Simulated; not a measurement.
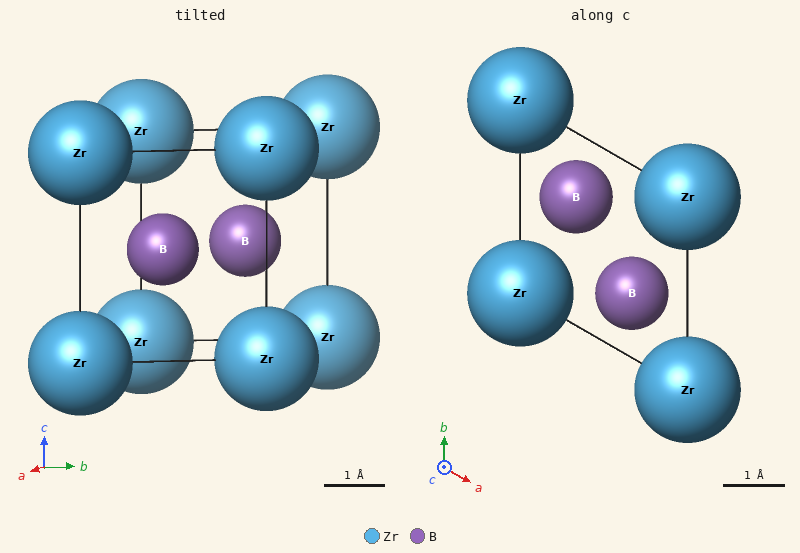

The figure gives a spheres-only picture of the atoms, viewed slightly off an axis and along the c axis. Thin lines show the conventional unit cell, with boundary atoms drawn in all their periodic places.

ZrB$_{2}$, AlB₂ type, space group P6/mmm (No. 191), a = 3.172 Å, b = 3.172 Å, c = 3.541 Å, α = 90.00°, β = 90.00°, γ = 120.00°. The cell started as a structure as deposited in the Crystallography Open Database. Earlier steps of the study may have refined or changed the cell and positions. It went into a calculation with the program.

This one geometry was computed with an electronic-structure code (DFT, plane waves, PAW) at three levels of theory: LDA, r2SCAN and PBE.

### Which level gives the highest pressure at this volume, and what does that say about its equilibrium volume?

Highest: r2SCAN (0.0 GPa) and PBE (0.0 GPa), which points to the largest equilibrium volume. Lowest, with the smallest volume: LDA (-9.5 GPa). Levels within 0.5 GPa of each other can't be told apart.

### How does the band gap change with the level of theory?

All levels give a metal.

### Collect the results in a table.

| level | cutoff (eV) | k-mesh of the run's cell | gap (eV) | pressure (GPa) |
| --- | --- | --- | --- | --- |
| LDA | 420 | 18×18×14 | metal | -9.5 |
| r2SCAN | 500 | 18×18×14 | metal | 0.0 |
| PBE | 420 | 18×18×14 | metal | 0.0 |

Gaps are taken on the k-mesh or band path of each run.

Wall time of the runs with 3 atoms in the input: LDA single point, 14 s; PBE single point, 15 s; r2SCAN single point, 22 s. They ran on one thread of AMD EPYC 9R45 (Zen 5). Launch command: `dft run input.yaml --threads 1 --pin off --max-ram 2560MiB --backend cpu --events-out ev --progress --plain --runs-dir out`. Each time covers all that its run computed. The hosts were shared, so the times are rough. The program was a development build.
